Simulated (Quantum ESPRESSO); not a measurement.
**Energy of SrB₆ along an even scaling of the cell**

System: SrB₆ (Pm-3m, 7 atoms in the cell).
Method: Kohn-Sham DFT of a periodic cell, LDA, GBRV 1.5 LDA, no spin polarisation (Quantum ESPRESSO 7.5).

The 7 runs differ only in the geometry, by an even scaling of the cell at fixed fractional positions. The structure derives from an entry of the Crystallography Open Database.

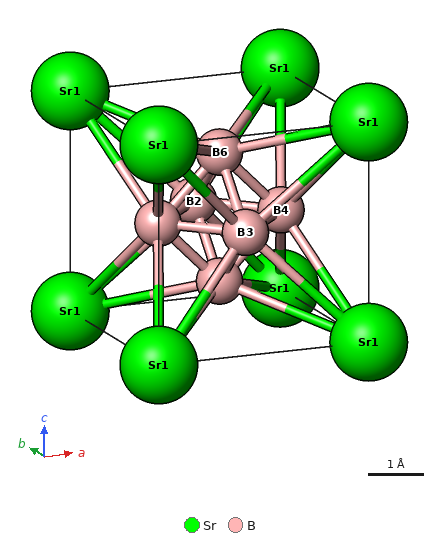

Figure 1. The structure of run 4 (ball-and-stick view of the cell of the calculation, seen slightly off an axis; atoms are numbered from 1 in the order of the input). An atom can appear more than once, as a periodic image.

**Input of run 4**
```
&CONTROL
  calculation = 'scf'
  prefix = 'pwscf'
  outdir = './tmp'
  pseudo_dir = './pseudo'
  tstress = .true.
  disk_io = 'nowf'
/
&SYSTEM
  ibrav = 0
  nat = 7
  ntyp = 2
  ecutwfc = 45
  ecutrho = 360
  nbnd = 21
  occupations = 'smearing'
  smearing = 'fd'
  degauss = 0.00367493
/
&ELECTRONS
  conv_thr = 1.4d-09
  electron_maxstep = 120
  mixing_beta = 0.5
/
ATOMIC_SPECIES
Sr    87.6200 sr_lda_v1.uspp.F.UPF
B     10.8100 b_lda_v1.4.uspp.F.UPF
CELL_PARAMETERS angstrom
   4.1900000000    0.0000000000    0.0000000000
   0.0000000000    4.1900000000    0.0000000000
   0.0000000000    0.0000000000    4.1900000000
ATOMIC_POSITIONS crystal
Sr     0.0000000000    0.0000000000    0.0000000000
B      0.5000000000    0.7930000000    0.5000000000
B      0.5000000000    0.2070000000    0.5000000000
B      0.7930000000    0.5000000000    0.5000000000
B      0.2070000000    0.5000000000    0.5000000000
B      0.5000000000    0.5000000000    0.7930000000
B      0.5000000000    0.5000000000    0.2070000000
K_POINTS automatic
6 6 6 0 0 0
```

Command:
```bash
OMP_NUM_THREADS=1 mpirun -n 2 pw.x -nk 2 -in pw.in > pw.out
```

Run 6 differs from it as follows:
```diff
-   4.1900000000    0.0000000000    0.0000000000
-   0.0000000000    4.1900000000    0.0000000000
-   0.0000000000    0.0000000000    4.1900000000
+   4.2451379020    0.0000000000    0.0000000000
+   0.0000000000    4.2451379020    0.0000000000
+   0.0000000000    0.0000000000    4.2451379020
```

**Results, with one run withheld**

| run | volume per atom (Å³) | free energy per atom, from the lowest run given (meV) | pressure (GPa) | gap on the mesh (eV) |
| --- | --- | --- | --- | --- |
| 1 | 9.878 | 6.25 | 6.02 | 0.00 |
| 2 | 10.088 | 0.79 | 2.28 | 0.00 |
| 3 | 10.298 | 0.00 | −1.12 | 0.04 |
| 4 | 10.509 | 3.49 | −4.22 | 0.07 |
| 5 | 10.719 | 10.85 | −7.05 | 0.10 |
| 6 | 10.929 | ? | ? | ? |
| 7 | 11.139 | 35.90 | −11.97 | 0.16 |

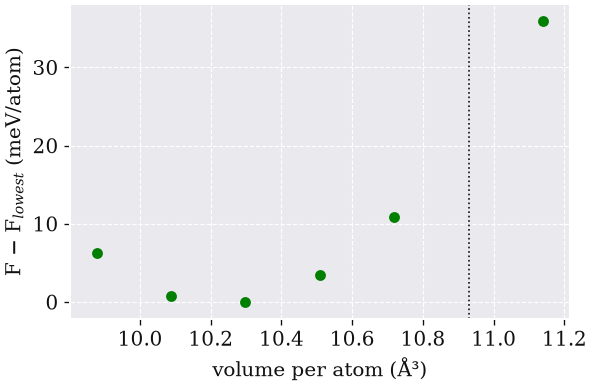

Figure 2. Free energy per atom of the runs given; the dotted line marks run 6.

Fit the runs given and predict run 6.

A cubic polynomial in V^(−2/3) (the Birch–Murnaghan form), fitted to the 6 runs given, misses them by under 0.01 meV per atom. With x = V^(−2/3) − 0.20955 Å⁻², it reads F = 1.606 − 1385.3 x + 2.623e+05 x² − 3.2417e+05 x³ (meV per atom). At run 6 it gives 21.76 meV per atom, and the run itself gives 21.76. The slope of the fit gives a pressure −dF/dV of −9.59 GPa there, and the run prints −9.62 GPa. The fit has its minimum at 10.230 Å³ per atom, where V d²F/dV² gives 163 GPa. Cell shape and fractional positions are held, so this is the stiffness under even scaling; the relaxed bulk modulus wasn't computed. The gap on the mesh lies between 0.00 eV (run 1) and 0.16 eV (run 7); run 6 has 0.13 eV. These are gaps of this functional on this mesh, which can miss the band edges; they aren't the measured gap.

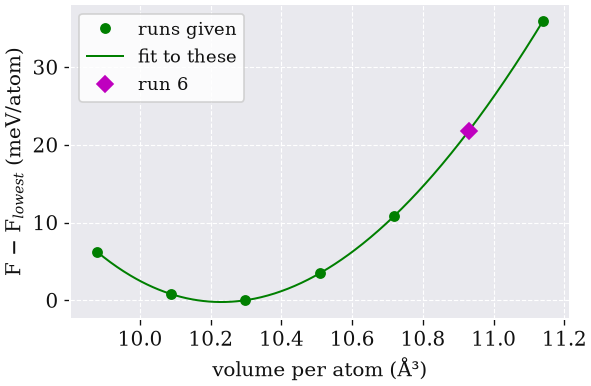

Figure 3. The fit and the withheld run.

**Some lines of the output (run 6)**
```
[...]
     number of k points=    20  Fermi-Dirac smearing, width (Ry)=  0.0037
     total energy              =    -108.49658100 Ry
     total energy              =    -108.72405086 Ry
     total energy              =    -108.72942676 Ry
     total energy              =    -108.72968436 Ry
     total energy              =    -108.72971263 Ry
     total energy              =    -108.72971977 Ry
     total energy              =    -108.72972030 Ry
     total energy              =    -108.72972034 Ry
     the Fermi energy is     8.2034 ev
!    total energy              =    -108.72972035 Ry
     The total energy is F=E-TS. E is the sum of the following terms:
     Computing stress (Cartesian axis) and pressure
          total   stress  (Ry/bohr**3)                   (kbar)     P=      -96.24
```

Notes on the run: negative rho.

Time and hardware: 7 timed runs behind this (LDA single point; inputs of 7 atoms) took 15 to 18 s of wall time each (median 17 s), on 2 MPI ranks of AMD EPYC 7R43 (Zen 3). The hosts were shared with other jobs, which can slow a run.
